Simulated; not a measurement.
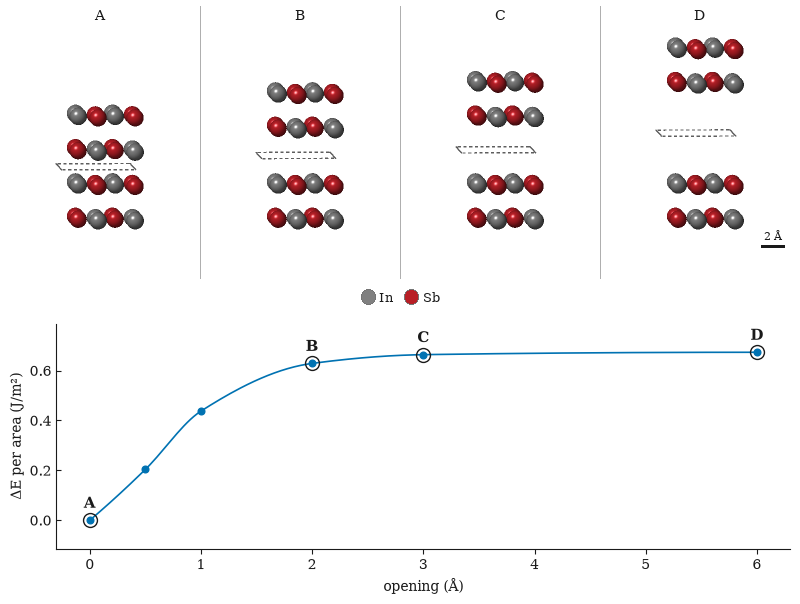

Energy scan for solid InSb (Imm2), in which the crystal is pulled apart rigidly along the normal of the (0 1 0) plane of the conventional cell, at a cut between a plane of In/Sb below and one of In/Sb above, 3.06 Å apart. One cut stands in each cell, which starts 12.2 Å high; nothing is relaxed, and the dashed outline marks the cut. The lettered frames are marked on the plot. The picture is a spheres-only view of the layers on both sides of the cut, seen from the side, nearly along the cut plane.

Level of theory: DFT PBE, scalar-relativistic, plane waves, PAW. (plane-wave cutoff 420 eV; k-point mesh 18 × 11 × 5; occupations gaussian; smearing width 0.15 eV; no spin polarisation). Energies (free energies at the smearing named) are counted from the relaxed crystal.

Read off the main features of the energy profile.

At the widest opening, 6.00 Å, the energy has risen by 0.673 J/m², where the curve has levelled off: this is the ideal work of separation, the sum of the two unrelaxed surface energies of a slab 12.2 Å thick. The steepest rise lies between 0.50 Å and 1.00 Å, with a mean traction of about 4.7 GPa.

Timing: 6 of the runs behind this (PBE single point; inputs of 8 atoms) needed 2.2 to 4 min of wall time each (median 2.8 min), on 2 threads of Arm Neoverse V1. Launch command: `dft run input.yaml --threads 2 --pin off --max-ram 5120MiB --backend cpu --events-out ev --progress --plain --runs-dir out`. The hosts were shared with other jobs. The program was a development build.
